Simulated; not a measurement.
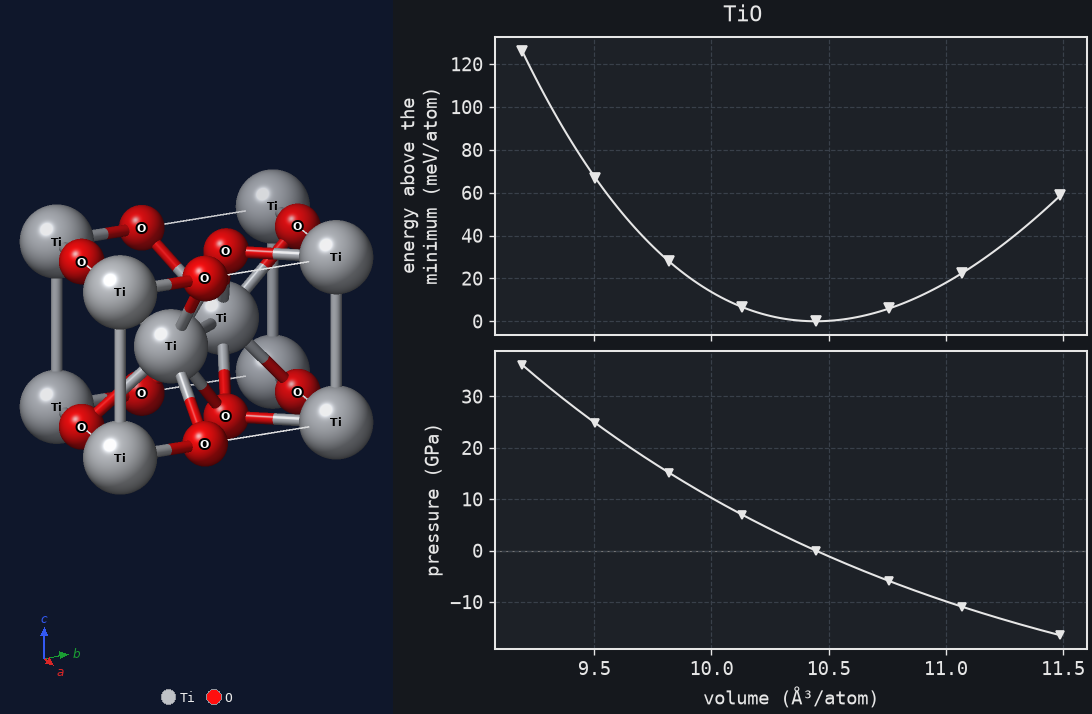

Method: third-order Birch-Murnaghan fit to density functional energies at scaled volumes of the given relaxed cell, shape and atoms relaxed at each volume (as far as symmetry leaves them free); energies count from the fitted minimum; plane waves with PAW datasets, Γ-centred k mesh. Level: PBE, no spin polarisation.

wave cutoff 420 eV; k mesh 9×9×12; occupations Gaussian; smearing width 0.1 eV.

Structure:
```
Ti O
1.0
     5.01722    0.00000    0.00000
    -2.50861    4.34504    0.00000
     0.00000    0.00000    2.87463
Ti O
3 3
Direct
  0.66667 0.33333 0.50000
  0.33333 0.66667 0.50000
  0.00000 0.00000 0.00000
  0.60656 0.60656 0.00000
  0.39344 0.00000 0.00000
  0.00000 0.39344 0.00000
```

Energy above the minimum and pressure against volume for TiO, space group P-62m (No. 189). The conventional cell is drawn beside the plot.

A third-order Birch–Murnaghan fit gives V0 = 10.44 Å³/atom, B0 = 214 GPa and B′ = 4.4. The energy above the minimum is 126.3 meV/atom at volume 9.191 Å³/atom and 58.7 meV/atom at 11.489 Å³/atom; the lowest computed point is at volume 10.445 Å³/atom (0.0 meV/atom), in a single well. The pressure falls from 36.20 GPa at volume 9.191 Å³/atom to −16.49 GPa at 11.489 Å³/atom, and changes sign near 10.45 Å³/atom. The solid is metallic at every point.

Keep in mind: no spin polarisation, a magnetic state may lie lower.

Input of one of the runs behind the figure:
```
crystal:
  lattice:
    - [4.989087772, 0.0, 0.0]
    - [-2.494543886, 4.3206767523, 0.0]
    - [0.0, 0.0, 2.87331344]
  atoms:
    - { symbol: Ti, position: [0.66666667, 0.33333333, 0.5] }
    - { symbol: Ti, position: [0.33333333, 0.66666667, 0.5] }
    - { symbol: Ti, position: [0.0, 0.0, 0.0] }
    - { symbol: O, position: [0.60555924, 0.60555924, 0.0] }
    - { symbol: O, position: [0.39444076, 0.0, 0.0] }
    - { symbol: O, position: [0.0, 0.39444076, 0.0] }
basis:
  ecutwfc: 420
kpoints:
  mp_grid: { grid: [9, 9, 12] }
hamiltonian:
  xc: pbe
scf:
  occupations: { method: gaussian, width: 0.1 }
output:
  forces: true
  stress: true
  eigenvalues: true
relax:
  adjacent_minimum: "off"
  f_tol: 0.005
  max_steps: 80
  cell: { stress_tol: 0.05 }
```

Wall-clock times with 6 atoms in the input, where recorded: PBE fixed-volume relaxation (7 runs), 87 s to 1.8 min each on one thread (processor not recorded); PBE cell relaxation, 3.1 min on 2 threads of Intel Xeon at 2.5 GHz (Skylake/Cascade Lake). Launch command of the longest: `dft run input.yaml --threads 2 --pin off --max-ram 5120MiB --backend cpu --events-out ev --progress --plain --runs-dir out`. This isn't a like-for-like benchmark. Some hosts were shared, so the times are rough. The program was a development build.
